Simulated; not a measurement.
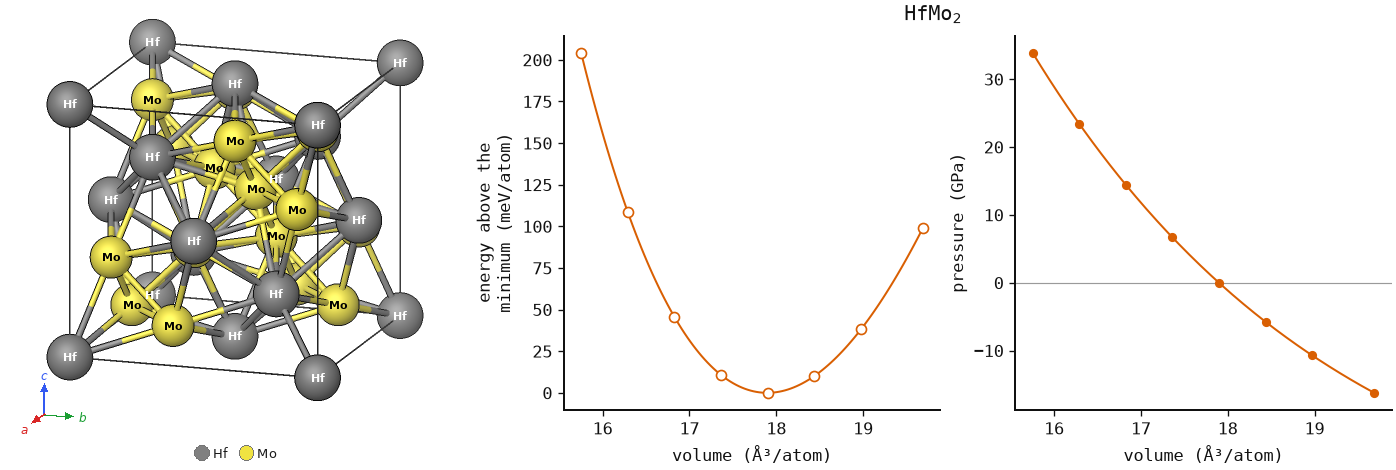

**Figure.** Energy above the minimum and pressure against volume for HfMo₂, space group Fd-3m (No. 227). The conventional cell is drawn beside the plot.

A third-order Birch–Murnaghan fit gives V0 = 17.90 Å³/atom, B0 = 207 GPa and B′ = 3.9. The energy above the minimum is 204.3 meV/atom at volume 15.752 Å³/atom and 99.0 meV/atom at 19.690 Å³/atom; the lowest computed point is at volume 17.900 Å³/atom (−0.1 meV/atom). The pressure falls from 33.90 GPa at volume 15.752 Å³/atom to −16.25 GPa at 19.690 Å³/atom, and changes sign near 17.90 Å³/atom. The solid is metallic at every point.

Method: third-order Birch-Murnaghan fit to density functional energies at scaled volumes of the given relaxed cell, shape and atoms relaxed at each volume (as far as symmetry leaves them free); energies count from the fitted minimum; plane waves with PAW datasets, Γ-centred k mesh. Level: r2SCAN, no spin polarisation.

| setting | value |
| --- | --- |
| wave cutoff | 500 eV |
| k mesh | 8×8×8 |
| occupations | Gaussian |
| smearing width | 0.1 eV |

Cell as given: a = 5.335 Å, b = 5.335 Å, c = 5.335 Å, α = 60.00°, β = 60.00°, γ = 60.00°; 6 atoms.

One of the inputs:
```
crystal:
  lattice:
    - [0.0, 3.7346100643, 3.7346100643]
    - [3.7346100643, 0.0, 3.7346100643]
    - [3.7346100643, 3.7346100643, 0.0]
  atoms:
    - { symbol: Hf, position: [0.5, 0.5, 0.5] }
    - { symbol: Hf, position: [0.75, 0.75, 0.75] }
    - { symbol: Mo, position: [0.125, 0.125, 0.125] }
    - { symbol: Mo, position: [0.625, 0.125, 0.125] }
    - { symbol: Mo, position: [0.125, 0.125, 0.625] }
    - { symbol: Mo, position: [0.125, 0.625, 0.125] }
basis:
  ecutwfc: 500
kpoints:
  mp_grid: { grid: [8, 8, 8] }
hamiltonian:
  xc: r2scan
scf:
  occupations: { method: gaussian, width: 0.1 }
output:
  forces: true
  stress: true
  eigenvalues: true
```

Run as:
```bash
dft run input.yaml --threads 1 --pin off --max-ram 2560MiB --backend cpu --events-out ev --progress --plain --runs-dir out
```

Wall-clock times with 6 atoms in the input, where recorded: r2SCAN single point (7 runs), 26 to 34 s each; r2SCAN cell relaxation, 2.1 min. They ran on one thread of Arm Neoverse V1. Each time covers all that its run computed. The hosts were shared with other jobs. The program was a development build.
